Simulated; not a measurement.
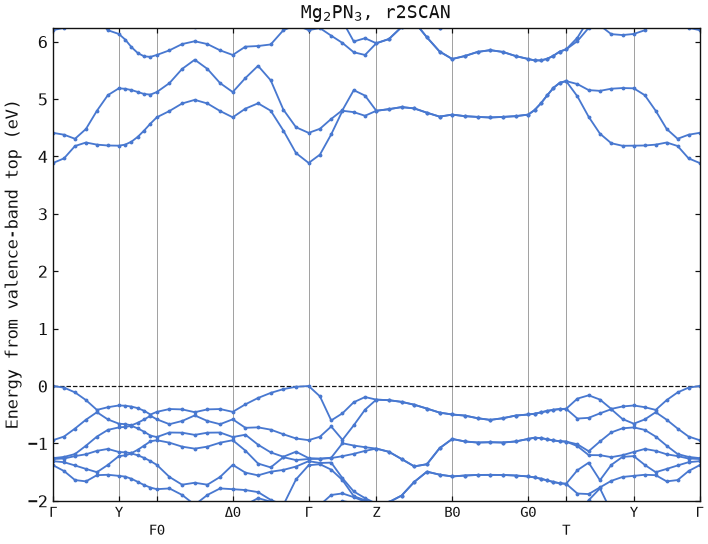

The picture comes from a calculation with the program.

Band structure. Energies are counted from the top of the valence band. The path runs straight from each named point to the next. The path has few k points, so lines between them are rough.

Input of the run:

```
crystal:
  lattice:
    - [4.84441892, 2.79724363, 0.0]
    - [4.84441892, -2.79724363, 0.0]
    - [0.0, 0.0, -4.70890028]
  atoms:
    - { symbol: P, position: [0.366, 0.634, 0.0] }
    - { symbol: P, position: [0.634, 0.366, 0.5] }
    - { symbol: Mg, position: [0.986, 0.348, 0.062] }
    - { symbol: Mg, position: [0.014, 0.652, 0.562] }
    - { symbol: Mg, position: [0.652, 0.014, 0.062] }
    - { symbol: Mg, position: [0.348, 0.986, 0.562] }
    - { symbol: "N", position: [0.324, 0.676, 0.616] }
    - { symbol: "N", position: [0.676, 0.324, 0.116] }
    - { symbol: "N", position: [0.903, 0.397, 0.594] }
    - { symbol: "N", position: [0.097, 0.603, 0.094] }
    - { symbol: "N", position: [0.603, 0.097, 0.594] }
    - { symbol: "N", position: [0.397, 0.903, 0.094] }
  symmetry: { tolerance: 0.0003 }
kpoints:
  mp_grid: { grid: [5, 5, 6], shift: [0, 0, 0] }
  band_path:
    path:
      - [0.0, 0.0, 0.0]
      - [0.5, 0.5, 0.0]
      - [0.66664777, 0.33335223, 0.0]
      - [0.33335223, -0.33335223, 0.0]
      - [0.0, 0.0, 0.0]
      - [0.0, 0.0, -0.5]
      - [0.33335223, -0.33335223, -0.5]
      - [0.66664777, 0.33335223, -0.5]
      - [0.5, 0.5, -0.5]
      - [0.5, 0.5, 0.0]
      - [0.0, 0.0, 0.0]
    npoints: 6
magnetization:
  spin_polarized: false
scf:
  occupations: { method: fermi_dirac }
  lower_state_search: "off"
  max_iter: 200
hamiltonian:
  pseudopotentials: { kind: paw }
  xc: r2scan
basis:
  ecutwfc: 500
  fft_grid_basis: typed
output:
  forces: true
  stress: true
  eigenvalues: true
  bader: true
  populations: true
  elf: true
  write_potential: true
  volumetric_format: npy
  dos:
    e_range: [-12, 8]
    de: 0.05
    projected: { site_lists: { Mg: [Mg], "N": ["N"], P: [P] } }
checkpoint:
  read: saved_state
```

Question: Is there a gap? Give its size, its kind and where the band edges lie.

Answer: The material is gapped. The gap along this path is 3.89 eV and direct: both edges lie at Γ.

Question: How many bands meet at the valence-band top?

Answer: The top valence level at Γ is a single band, not degenerate (spin aside).

Question: What are the direct gaps at T, Δ0 and B0?

Answer: The direct gaps are 5.71 eV at T, 5.13 eV at Δ0 and 5.22 eV at B0.

Question: How much do the top valence band and the lowest conduction band disperse along the path?

Answer: The top valence band spans 0.6 eV and the lowest conduction band 1.4 eV.

The atoms aren't at rest in this cell (largest force 6.8 eV/Å), so the relaxed material can differ. The cell is at 8 GPa in this functional.

The run behind this (12 atoms in its input) took 3.4 min of wall time on one thread (processor not recorded). The program was a development build.
